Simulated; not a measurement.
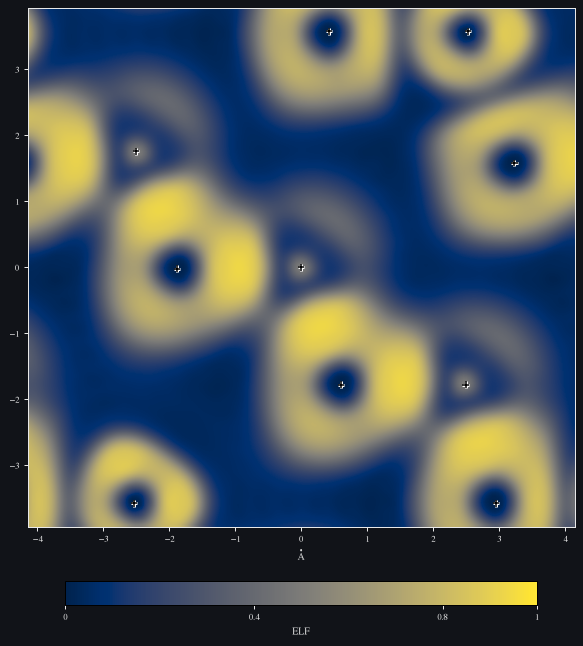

The electron localisation function on a plane through atoms (crosses mark nuclei in the plane).

Method: DFT PBE, scalar-relativistic, plane waves, PAW.

Candidates:
A. Zn15CuS16 (cell with a defect), a = 9.43 Å, b = 9.43 Å, c = 9.43 Å, α = 109.47°, β = 109.47°, γ = 109.47°. Spin-polarised.
B. In16O23 (cell charge +2, with a compensating background) (cell with a defect), a = 8.10 Å, b = 8.10 Å, c = 8.10 Å, α = 86.97°, β = 86.97°, γ = 86.97°. The program warned that a starting moment wasn't kept; spin-polarised, but the moments vanished.
C. ZrSi15C16 (cell with a defect), a = 7.59 Å, b = 7.59 Å, c = 7.59 Å, α = 109.47°, β = 109.47°, γ = 109.47°. 

**Which system is this?**

Candidate C: ZrSi15C16 on the (001) plane of the calculation cell, which holds Zr, Si and C. Si–C (1.88 Å): the ELF peaks at about 0.95 between the atoms, as expected for localised, covalent bonding. Zr–C (2.11 Å): the ELF peaks at about 0.85 in the valence shell of C, 0.7 Å from its nucleus, and is about 0.40 at the midpoint.

Cost: 3 timed runs behind this (PBE relaxation; inputs of 32 to 39 atoms) took 9.5 s to 1.8 min of wall time each, on 8 threads of Arm Neoverse V1 or Arm Neoverse V2. The hosts were shared, and the program was a development build.
